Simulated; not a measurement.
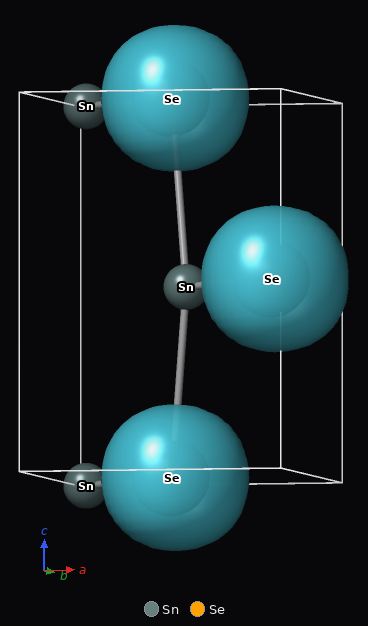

*SnSe. Isosurface of the ELF at 0.7 (cyan), seen at an oblique angle. Only the valence region is drawn (cores and ρ < 0.01 e/Å³ removed). Sticks mark near contacts.*

Space group I4mm; not relaxed (largest force 1.1 eV/Å); computed pressure about 3 GPa in this cell.

Theory: DFT PBE+D3(BJ), scalar-relativistic, plane waves, PAW.

The calculation's input:

```
crystal:
  lattice:
    - [0.0, -2.9887688397, -2.9887688397]
    - [0.0, 2.9887688397, -2.9887688397]
    - [5.9775376794, 0.0, 0.0]
  atoms:
    - { symbol: Sn, position: [0.5278226197, 0.4721773803, 0.5] }
    - { symbol: Sn, position: [0.0278226197, -0.0278226197, 0.0] }
    - { symbol: Se, position: [0.4581767588, 0.5418232412, 0.0] }
    - { symbol: Se, position: [-0.0418232412, 0.0418232412, 0.5] }
basis:
  ecutwfc: 420
kpoints:
  mp_grid: { grid: [8, 8, 6] }
hamiltonian:
  xc: pbe
  dispersion: d3bj
scf:
  occupations: { method: gaussian, width: 0.05 }
output:
  forces: true
  stress: true
  eigenvalues: true
  write_density: true
  write_potential: true
  elf: true
  volumetric_format: npy
```

Launched as:

```sh
dft run input.yaml --threads 2 --pin off --max-ram 5120MiB --backend cpu --events-out ev --progress --plain --runs-dir out
```

**What do the ELF domains correspond to?**

At this value the surface marks out two regions wrapped around Se (the valence shell of each), counted in one cell of 4 atoms. Regions shared between cells count once.

Values along the shortest contacts:
Sn–Se (2.57 Å): the ELF is about 0.55 at the midpoint.

**Does the calculation make it a metal, or give it a gap?**

It is gapped, with a Kohn–Sham gap of 0.83 eV on the k-point mesh, an upper bound to the gap of this method.

The PBE+D3(BJ) single point behind this (4 atoms in its input) took 27 s of wall time on 2 threads of AMD EPYC (Zen 3), with a peak memory of 0.53 GiB. The host was shared with other jobs. The program was a development build.
